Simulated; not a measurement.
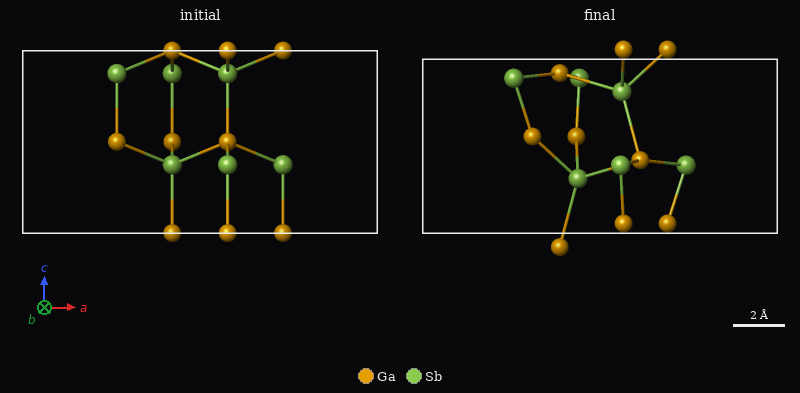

The structure of a wire of composition GaSb before (left) and after (right) a relaxation, at one scale.

The picture is a ball-and-stick view of the cell of the calculation, with the vacuum cut short, seen along the b axis.

Case: wire along [0 0 1], 12 atoms a period.

Theory: DFT PBE, scalar-relativistic, plane waves, PAW.

Input
```yaml
crystal:
  lattice:
    - [15.6, 0.0, 0.0]
    - [0.0, 15.6, 0.0]
    - [0.0, 0.0, 7.2162039367]
  atoms:
    - { symbol: Ga, position: [0.2894325902, 0.4594762831, 0.5003538061], spin: 0.3 }
    - { symbol: Ga, position: [0.5701891366, 0.4594762831, 0.5003538061], spin: 0.3 }
    - { symbol: Ga, position: [0.4298108634, 0.7026185845, 0.5003538061], spin: 0.3 }
    - { symbol: Ga, position: [0.5701891366, 0.2973814155, 0.0003538061], spin: 0.3 }
    - { symbol: Ga, position: [0.4298108634, 0.5405237169, 0.0003538061], spin: 0.3 }
    - { symbol: Ga, position: [0.7105674098, 0.5405237169, 0.0003538061], spin: 0.3 }
    - { symbol: Sb, position: [0.2894325902, 0.4594762831, 0.8745461939], spin: 0.3 }
    - { symbol: Sb, position: [0.5701891366, 0.4594762831, 0.8745461939], spin: 0.3 }
    - { symbol: Sb, position: [0.4298108634, 0.7026185845, 0.8745461939], spin: 0.3 }
    - { symbol: Sb, position: [0.5701891366, 0.2973814155, 0.3745461939], spin: 0.3 }
    - { symbol: Sb, position: [0.4298108634, 0.5405237169, 0.3745461939], spin: 0.3 }
    - { symbol: Sb, position: [0.7105674098, 0.5405237169, 0.3745461939], spin: 0.3 }
basis:
  ecutwfc: 420
kpoints:
  mp_grid: { grid: [1, 1, 8] }
hamiltonian:
  xc: pbe
scf:
  occupations: { method: gaussian, width: 0.05 }
output:
  forces: true
  stress: true
  eigenvalues: true
  populations: true
  write_density: true
  write_potential: true
  elf: true
  volumetric_format: npy
magnetization:
  spin_polarized: true
relax:
  adjacent_minimum: "off"
  f_tol: 0.02
  max_steps: 45
  cell: { fix: [a, b, alpha, beta, gamma], stress_tol: 0.03 }
```

Run as
```bash
dft run input.yaml --threads 4 --pin off --max-ram 11264MiB --backend cpu --events-out ev --progress --plain --runs-dir out
```

Question: What changed between the two?

Answer: The run was cut off at its time limit before it had confirmed the relaxation, so the last structure need not be the relaxed one. After 6 geometry steps the energy has fallen by 2.746 eV per cell of the calculation. The largest force component goes from 0.64 to 0.22 eV/Å. The largest moves relative to the centre of the atoms, 0.80 Å, are those of Ga2 and Ga5. Largest moves by element: Ga 0.80 Å, Sb 0.49 Å. Along the periodic axis the drawn cell goes c 7.216 → 6.879 Å (−4.7 %). Among the contacts that change: Ga2–Sb11 2.687 → 2.930 Å, Ga1–Sb7 2.700 → 2.485 Å, Ga3–Sb9 2.700 → 2.485 Å, Ga2–Sb8 2.700 → 2.837 Å. Among the angles between lasting bonds that change: Sb10–Ga2–Sb12 109.2° → 152.5°, Sb7–Ga1–Sb11 109.7° → 150.6°, Ga2–Sb12–Ga6 109.7° → 72.7°. The program noted that the starting moments weren't kept. Cost: 11 min on 4 threads of Intel(R) Xeon(R) Platinum 8375C CPU @ 2.90GHz (Ice Lake), on a shared host, peak memory 4.3 GiB.
